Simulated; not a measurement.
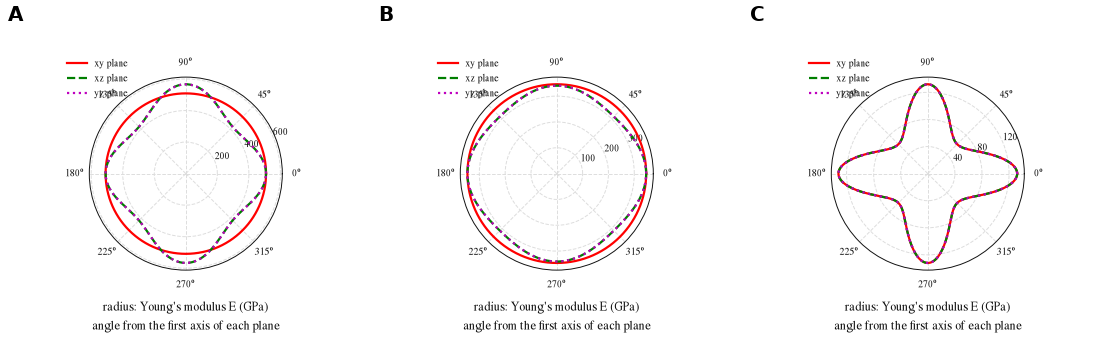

Each panel shows the Young's modulus as a function of direction in the xy, xz and yz planes for one of these solids: AlN, P6_3mc (No. 186), 10.5 Å³/atom; SiC, P6_3mc (No. 186), 10.3 Å³/atom; SnSe, Fm-3m (No. 225), 27.3 Å³/atom.

Computed with an electronic-structure code: plane-wave DFT, no spin polarisation; elastic constants in Voigt order on the axes of the given cell. Level: r2SCAN.

> Match the panels to the solids.

A is SiC (E along x, y, z: 509, 509, 567 GPa); B is AlN (E along x, y, z: 346, 346, 340 GPa); C is SnSe (E along x, y, z: 132, 132, 132 GPa).

Time and hardware: 3 timed runs behind this (r2SCAN elastic-constant) needed 19 to 78 s of wall time each, on 2 threads of Arm Neoverse V1 or Arm Neoverse V2. Shared hosts; development build.
